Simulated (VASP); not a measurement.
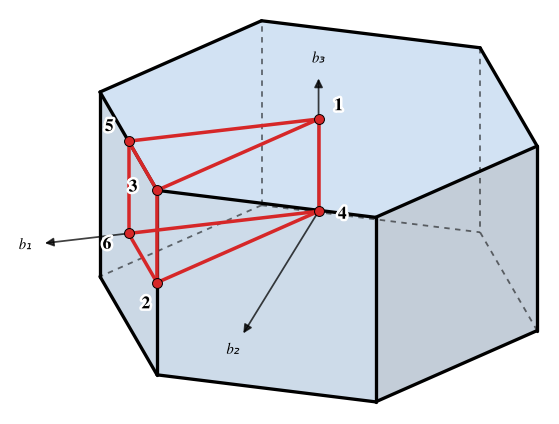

For GaAs, the end point of a relaxation with VASP Kohn-Sham DFT of a periodic cell, PBE, VASP PAW PBE potentials, minimal (VASP): the first Brillouin zone of a primitive hexagonal lattice (hP; extended symbol hP2) is drawn with its special points numbered. Symmetry computed with spglib at a tolerance of 0.002 Å; standard conventional cell.

a = 4.061 Å, b = 4.061 Å, c = 6.693 Å, α = 90.00°, β = 90.00°, γ = 120.00°.

Labels and path follow the convention of Hinuma et al. (2017), as computed by seekpath; the arrows show the directions of the reciprocal primitive vectors b₁, b₂, b₃, in which coordinates are given.

### Which special point is each number?

| no. | label | coordinates |
| --- | --- | --- |
| 1 | A | (0, 0, 1/2) |
| 2 | K | (1/3, 1/3, 0) |
| 3 | H | (1/3, 1/3, 1/2) |
| 4 | Γ | (0, 0, 0) |
| 5 | L | (1/2, 0, 1/2) |
| 6 | M | (1/2, 0, 0) |

Timing: the PBE cell relaxation behind this (4 atoms in its input) took 65 s on one MPI rank of AMD EPYC 9R45 (Zen 5). Command: `mpirun -np 1 vasp_std > vasp.out`. The host was shared with other jobs, which can slow a run.
